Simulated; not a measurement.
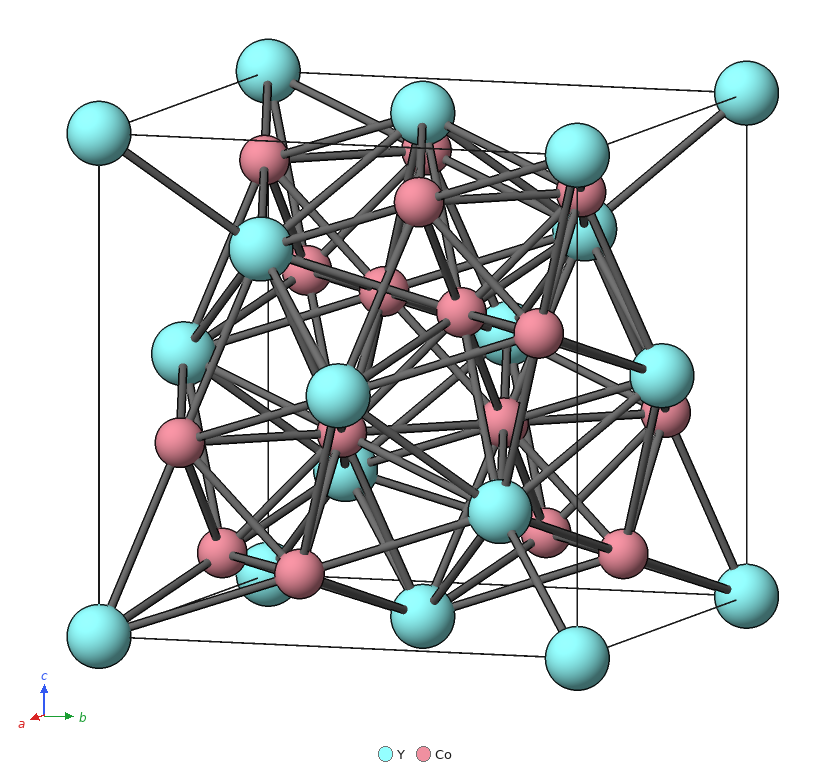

Ball-and-stick representation of a periodic structure, projected slightly off an axis. One conventional unit cell is outlined, and atoms on its boundary appear in each equivalent place.

The composition is YCo2.

Give the prototype.

Answer. Cubic Laves phase (C15, MgCu₂ type).

How is Co coordinated?

Answer. Each Co has six Y and six Co.

Describe the connectivity.

Answer. The bonds build a three-dimensional framework.

The cell started as a structure as deposited in the Crystallography Open Database. Earlier steps of the study may have refined or changed the cell and positions. A calculation with the program used it as input.

At this level of theory the cell isn't at rest (stretched, at -5 GPa), so its distances can differ from those at equilibrium, the more so the softer the solid.

The PBE single point behind this (6 atoms in its input) took 10 s of wall time on one thread of Arm Neoverse V2, with a peak memory of 0.49 GiB. The host was shared, so the time is rough. The program was a development build.
